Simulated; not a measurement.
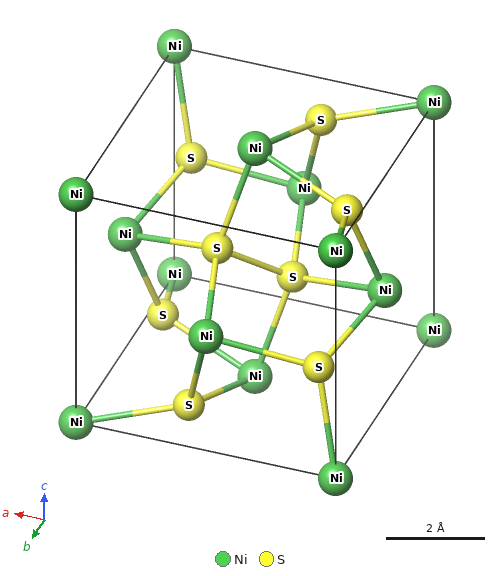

View from a general direction, drawn as a ball-and-stick model. The lines enclose the conventional unit cell; boundary atoms appear with their images. Cell: a = 5.684 Å, b = 5.684 Å, c = 5.684 Å, α = 90.00°, β = 90.00°, γ = 90.00°.

Characterise what is shown.

- The material is NiS₂.
- Space group Pa-3 (No. 205), lattice primitive cubic.
- This arrangement goes by the name pyrite.
- With Z = 4, the cell contains 4 Ni, 8 S.
- The neighbours of Ni are six S in an octahedral arrangement at about 2.4 Å. Around each S lie three Ni and one S in a distorted tetrahedral arrangement (about 2.4 Å to Ni, 2.1 Å to S).
- The bonds build a three-dimensional framework.

The structure comes from a structure as deposited in the Crystallography Open Database. Earlier steps of the study, as a rule a relaxation of our own, may have changed the cell and positions, so they can lie some per cent off the listed ones. It was run through an electronic-structure code as a DFT input.

The run behind this (12 atoms in its input) took 29 s on 4 threads of Arm Neoverse V1, with a peak memory of 1.2 GiB. Launch command: `dft run input.yaml --threads 4 --pin off --max-ram 9216MiB --backend cpu --events-out ev --progress --plain --runs-dir out`. The host was shared with other jobs. The program was a development build.
